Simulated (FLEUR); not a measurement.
# ZnSe: 7 runs along one coordinate

System: ZnSe (F-43m, 2 atoms in the cell).
Method: Kohn-Sham DFT of a periodic cell, PBEsol, all-electron, no spin polarisation (FLEUR MaX-R8.1 (later development tree)).

The 7 runs differ only in the geometry, by an even scaling of the cell at fixed fractional positions. The structure derives from an entry of the Crystallography Open Database.

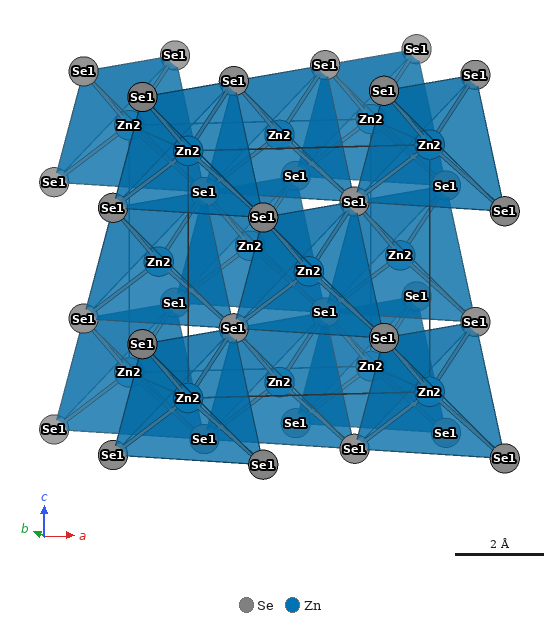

Figure 1. The structure of run 4 (polyhedral view of the cell 4 times as large as that of the calculation, set on its symmetry axes, seen slightly off an axis; polyhedra are completed across the faces of the cell; atoms are numbered from 1 in the order of the input). An atom can appear more than once, as a periodic image.

**Input of run 4**
```
<?xml version="1.0" encoding="UTF-8" standalone="no"?>
<fleurInput fleurInputVersion="0.39">
   <comment>
      ZnSe                                                                                                
   </comment>
   <calculationSetup>
      <cutoffs Kmax="4.71" Gmax="14.6" GmaxXC="14.6" numbands="0"/>
      <scfLoop itmax="60" minDistance="0.00001" maxIterBroyd="15" imix="Anderson" alpha="0.05" precondParam="0.0" spinf="2.0" sdNocoIR="T"/>
      <coreElectrons ctail="T" frcor="F" kcrel="0" coretail_lmax="0"/>
      <xcFunctional name="PBEs" relativisticCorrections="F"/>
      <magnetism jspins="1"/>
      <soc l_soc="F" theta="0.0" phi="0.0" spav="F"/>
      <expertModes spex="0" secvar="F"/>
      <geometryOptimization l_f="F" forcealpha="1.0" forcemix="BFGS" epsdisp="0.00001" epsforce="0.00001"/>
      <ldaU l_linMix="F" mixParam="0.05" spinf="1.0"/>
   </calculationSetup>
   <cell>
      <bzIntegration valenceElectrons="36.0" mode="hist" fermiSmearingEnergy="0.00183747">
         <kPointListSelection listName="default-1"/>
         <!-- k-points included here -->
         <xi:include xmlns:xi="http://www.w3.org/2001/XInclude" href="kpts.xml"> </xi:include>
      </bzIntegration>
      <!-- symmetry operations included here -->
      <xi:include xmlns:xi="http://www.w3.org/2001/XInclude" href="sym.xml"> </xi:include>
      <bulkLattice scale="1.0">
         <bravaisMatrix>
            <row-1>    0.0000000000000000     5.3551058918914798     5.3551058918914798</row-1>
            <row-2>    5.3551058918914798     0.0000000000000000     5.3551058918914798</row-2>
            <row-3>    5.3551058918914798     5.3551058918914798     0.0000000000000000</row-3>
         </bravaisMatrix>
      </bulkLattice>
   </cell>
   <atomSpecies>
      <species name="Selenium (Se)" element="Se" atomicNumber="34">
         <mtSphere radius="2.08" gridPoints="711" logIncrement="0.017"/>
         <atomicCutoffs lmax="9" lnonsphr="9"/>
         <electronConfig flipSpins="F">
            <coreConfig>(1s1/2) (2s1/2) (2p1/2) (2p3/2) (3s1/2) (3p1/2) (3p3/2)</coreConfig>
            <valenceConfig>(3d3/2) (3d5/2) (4s1/2) (4p1/2) (4p3/2)</valenceConfig>
            <stateOccupation state="(4p1/2)" spinUp="0.666667" spinDown="0.666667"/>
            <stateOccupation state="(4p3/2)" spinUp="1.333333" spinDown="1.333333"/>
         </electronConfig>
         <energyParameters s="4" p="4" d="4" f="4"/>
         <lo type="SCLO" l="2" n="3" eDeriv="0"/>
         <lo type="SCLO" l="0" n="4" eDeriv="2"/>
         <lo type="SCLO" l="1" n="4" eDeriv="2"/>
         <lo type="SCLO" l="3" n="4" eDeriv="2"/>
      </species>
      <species name="Zinc (Zn)" element="Zn" atomicNumber="30">
         <mtSphere radius="2.08" gridPoints="711" logIncrement="0.017"/>
         <atomicCutoffs lmax="9" lnonsphr="9"/>
         <electronConfig flipSpins="F">
            <coreConfig>(1s1/2) (2s1/2) (2p1/2) (2p3/2)</coreConfig>
            <valenceConfig>(3s1/2) (3p1/2) (3p3/2) (4s1/2) (3d3/2) (3d5/2)</valenceConfig>
         </electronConfig>
         <energyParameters s="4" p="4" d="3" f="4"/>
         <lo type="SCLO" l="0" n="3" eDeriv="0"/>
         <lo type="SCLO" l="1" n="3" eDeriv="0"/>
         <lo type="SCLO" l="1" n="3" eDeriv="1"/>
         <lo type="HELO" l="2" n="4" eDeriv="0"/>
         <lo type="HELO" l="2" n="4" eDeriv="1"/>
         <lo type="SCLO" l="3" n="4" eDeriv="2"/>
      </species>
   </atomSpecies>
   <atomGroups>
      <atomGroup species="Selenium (Se)">
         <relPos label="                   1">-1.000/4.000 -1.000/4.000 -1.000/4.000</relPos>
         <force calculate="T" relaxXYZ="TTT"/>
      </atomGroup>
      <atomGroup species="Zinc (Zn)">
         <relPos label="                   2">.0000000000 .0000000000 .0000000000</relPos>
         <force calculate="T" relaxXYZ="TTT"/>
      </atomGroup>
   </atomGroups>
   <output dos="F" band="F" slice="F">
      <checks vchk="F" cdinf="F"/>
      <bandDOS minEnergy="-.5*Htr" maxEnergy="0.5*Htr" sigma="0.015" storeEVData="T"/>
      <vacuumDOS vacdos="F" integ="F" star="F" nstars="0" locx1="0.0" locy1="0.0" locx2="0.0" locy2="0.0" nstm="0" tworkf="0.0"/>
      <unfoldingBand unfoldBand="F" supercellX="1" supercellY="1" supercellZ="1"/>
      <plotting iplot="0" polar="F">
         <plot TwoD="T" vec1="  1.0  0.0  0.0" vec2="  0.0  1.0  0.0" vec3="  0.0  0.0  1.0" zero="  0.0  0.0  0.0" file="plot"/>
      </plotting>
      <chargeDensitySlicing numkpt="0" minEigenval="0.0" maxEigenval="0.0" nnne="0" pallst="F"/>
      <specialOutput eonly="F"/>
      <moessbauerParams electricFieldGradient="T" isomerShift="T" coreHyperfine="T" valenceHyperfine="T"/>
      <magneticCircularDichroism mcd="F" energyLo="-10.0" energyUp="0.0"/>
   </output>
  <!-- We include the file relax.xml here to enable relaxations (see documentation) -->
  <xi:include xmlns:xi="http://www.w3.org/2001/XInclude" href="relax.xml"> <xi:fallback/> </xi:include>
</fleurInput>
```

Command:
```bash
inpgen -f crystal.txt -profile fastHighL; fleur_MPI -warn_only
```

Run 2 has the same physical settings and fractional positions; its lattice vectors (Å) are:
```
   0.000000    2.795501    2.795501
   2.795501    0.000000    2.795501
   2.795501    2.795501    0.000000
```

**Results, with one run withheld**

```csv
run,volume per atom (Å³),"free energy per atom, from the lowest run given (meV)",gap on the mesh (eV)
1,21.391,9.06,1.42
2,21.846,?,?
3,22.301,0.00,1.25
4,22.757,1.45,1.17
5,23.212,6.25,1.09
6,23.667,14.23,1.02
7,24.122,24.75,0.95
```

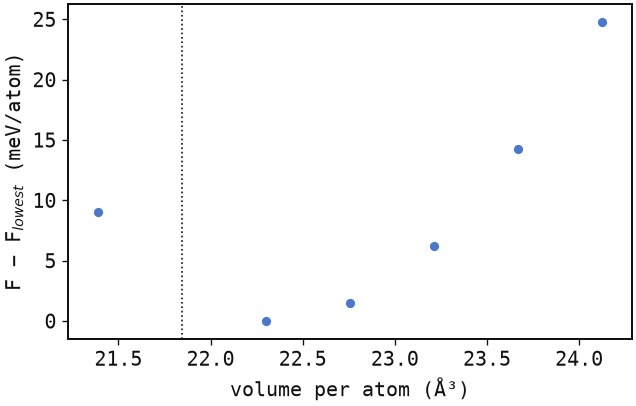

Figure 2. Free energy per atom of the runs given; the dotted line marks run 2.

Fit the runs given and predict run 2.

A cubic polynomial in V^(−2/3) (the Birch–Murnaghan form), fitted to the 6 runs given, misses them by at most 0.05 meV per atom. With x = V^(−2/3) − 0.12408 Å⁻², it reads F = 2.4307 − 2505.1 x + 6.3419e+05 x² + 1.8742e+06 x³ (meV per atom). At run 2 it gives 2.38 meV per atom, and the run itself gives 2.38. The fit has its minimum at 22.348 Å³ per atom, where V d²F/dV² gives 65.3 GPa: the bulk modulus at this level, since symmetry fixes the shape and the positions. The gap on the mesh goes, without turning, from 1.42 eV in run 1 to 0.95 eV in run 7; run 2 has 1.33 eV. These are gaps of this functional on this mesh, which can miss the band edges; they aren't the measured gap.

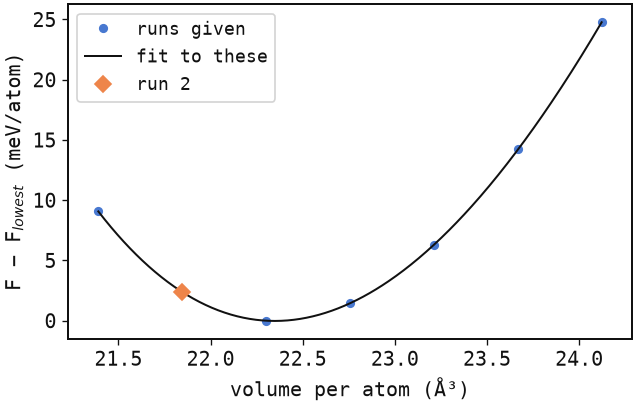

Figure 3. The fit and the withheld run.

**Output (run 2)**
```
Welcome to FLEUR        (www.flapw.de)
      MaX-Release 8.1          (www.max-centre.eu)

 ========== k-point set info ==========
 Selected k-point list: default-1
 k-point list type: mesh
 8 x 8 x 8
 Number of k points: 29

 ------------Calculation Setup---------------------------
 Number of MPI-tasks      :            1
 Number of PE/node        :            1
 Number of OMP-threads    :            1
 Most efficient MPI parallelization for:
           1          29
 Additional eigenvalue parallelization possible
 Number of basis functions:          618
 Approximate size of matrices (H+S) per k-point:         0.011 GB
 --------------------------------------------------------
************FLEUR-Warning*****************
Error message: core-state search did not converge within the iteration limit; Continue with best solution found?
Error occurred in subroutine: differ
Hint: n=4 l=1 j=0.50000 state of atom with Z=34: achieved |de|=1.2998E-06, target=1.0000E-07. A finer radial mesh (smaller logIncrement / more gridPoints) may help reach full convergence.
Error from PE:0/1
*****************************************

 Iteration:     1   Distance:       7.35956836 me/bohr^3

 Iteration:     2   Distance:       6.37430371 me/bohr^3

 Iteration:     3   Distance:       4.00937332 me/bohr^3

 Iteration:     4   Distance:       1.86134131 me/bohr^3

 Iteration:     5   Distance:       1.34340088 me/bohr^3

 Iteration:     6   Distance:       0.54938542 me/bohr^3

 Iteration:     7   Distance:       0.34819165 me/bohr^3

 Iteration:     8   Distance:       0.06637616 me/bohr^3

 Iteration:     9   Distance:       0.01809521 me/bohr^3

 Iteration:    10   Distance:       0.01068037 me/bohr^3

 Iteration:    11   Distance:       0.00117385 me/bohr^3

 Iteration:    12   Distance:       0.00100353 me/bohr^3

 Iteration:    13   Distance:       0.00015500 me/bohr^3

 Iteration:    14   Distance:       0.00001469 me/bohr^3

 Iteration:    15   Distance:       0.00000560 me/bohr^3

 ********************************************************************
 Run finished successfully
 Stop message:
   all done
 ********************************************************************
```

Notes on the run: core-state search did not converge within the iteration limit; Continue with best solution found?.
